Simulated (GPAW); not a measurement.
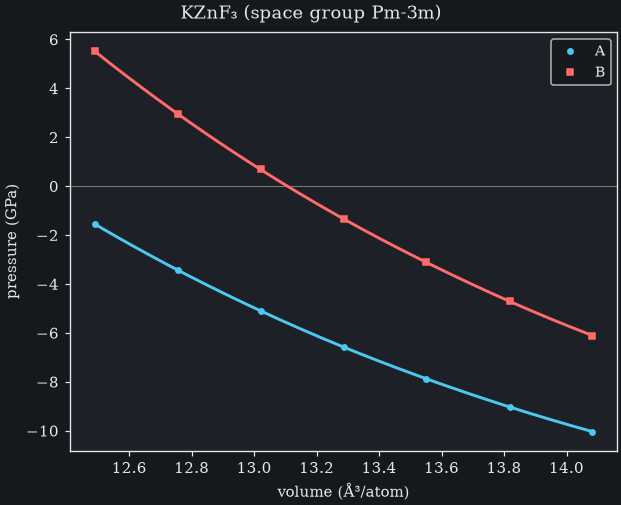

The picture above shows the pressure against volume, with one curve for each functional, for KZnF₃ (space group Pm-3m). The labels are replaced by letters. In alphabetical order the cases are: LDA; M06-L + D4.

Calculation (GPAW 26.7.0): PAW DFT in plane waves, on a grid or in atomic orbitals, no spin polarisation; energies at scaled volumes of the given cell, shape and fractions fixed, counted from the fit's minimum, third-order Birch-Murnaghan fit. All runs: no spin polarisation.

- k mesh: 5×5×5
- occupations: Fermi–Dirac
- smearing width: 0.05 eV
- wave cutoff: 800 eV

Which letter stands for which functional?

A: LDA; B: M06-L + D4.

Note: the fit and the printed pressures may not fully agree, or the minimum may lie near the end of the range.

Wall-clock times with 5 atoms in the input: LDA equation of state, 2.9 min; M06-L+D4 equation of state, 22 min. They ran on one thread of Arm Neoverse V1. This isn't a like-for-like benchmark. The hosts were shared, so the times are rough.
